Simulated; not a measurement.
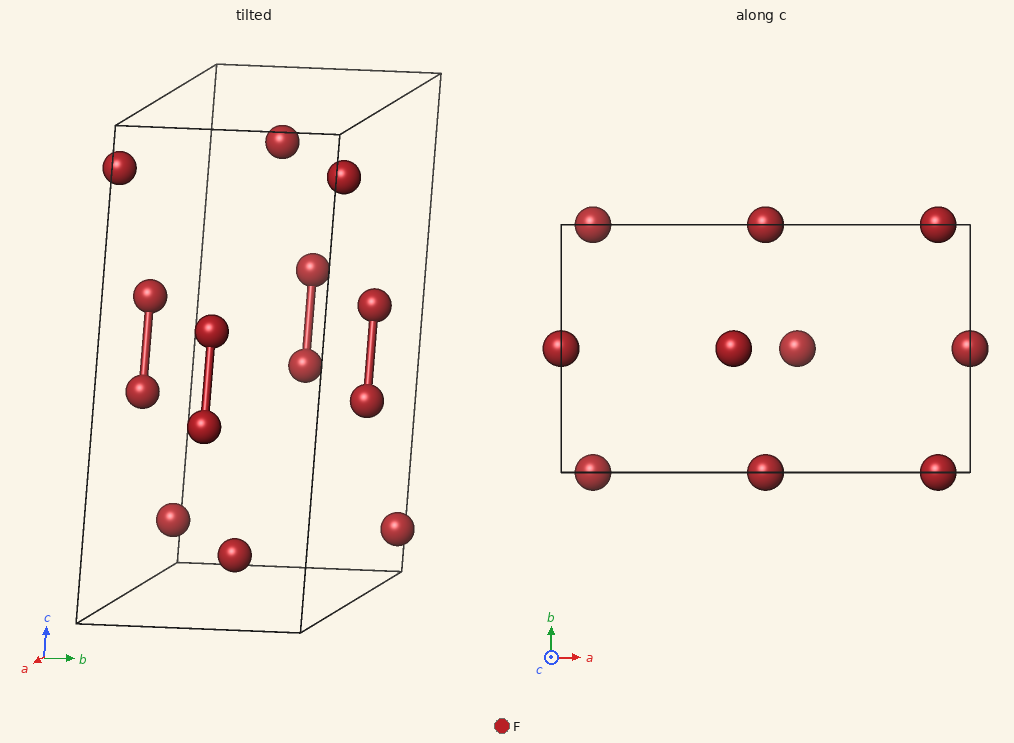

This ball-and-stick model is shown slightly off an axis and along the c axis. The frame is the conventional unit cell; atoms at its boundary are shown with their periodic copies. Cell: a = 5.88 Å, b = 3.39 Å, c = 7.38 Å, α = 90.00°, β = 108.05°, γ = 90.00°.

Starting structure: a measured structure from the Crystallography Open Database. Earlier steps of the study may have refined or changed the cell and positions. It was run through an electronic-structure code as a DFT input.

### What structure is drawn here?

The element is fluorine. The atoms follow space group C2/m (No. 12); the Bravais lattice is base-centred monoclinic. The cell holds eight atoms. The F atoms are each bonded to one F at about 1.4 Å. The bonds build separate F2 groups.

The calculation: DFT LDA, scalar-relativistic, plane waves, PAW, with plane-wave cutoff 420 eV, k-points about 0.27 Å⁻¹ apart, Gaussian smearing of 0.02 eV, no spin polarisation.

### Metal or not?

A semiconductor at this level, with a gap of 2.61 eV, indirect.

### Do the forces and the stress vanish for this geometry?

No. The largest force is 0.94 eV/Å, on F. The pressure is -3.4 GPa, so the cell would contract. The stress isn't hydrostatic: its largest component is 7.2 GPa in size.

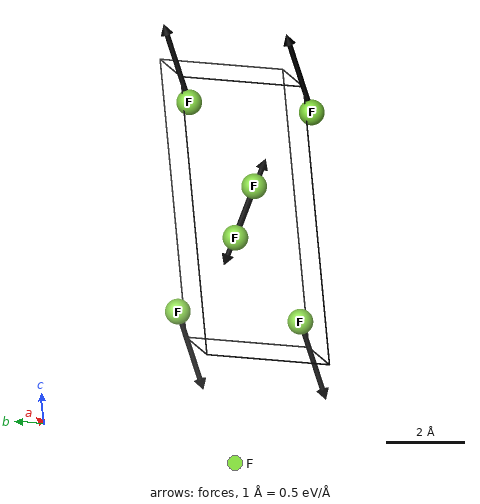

The forces as arrows. The run's cell of 4 atoms is drawn in a reduced setting, so axes and origin can differ from the first picture.

Time and hardware: the LDA single point behind this (4 atoms in its input) needed 20 s (wall time) on one thread (processor not recorded). The program was a development build.
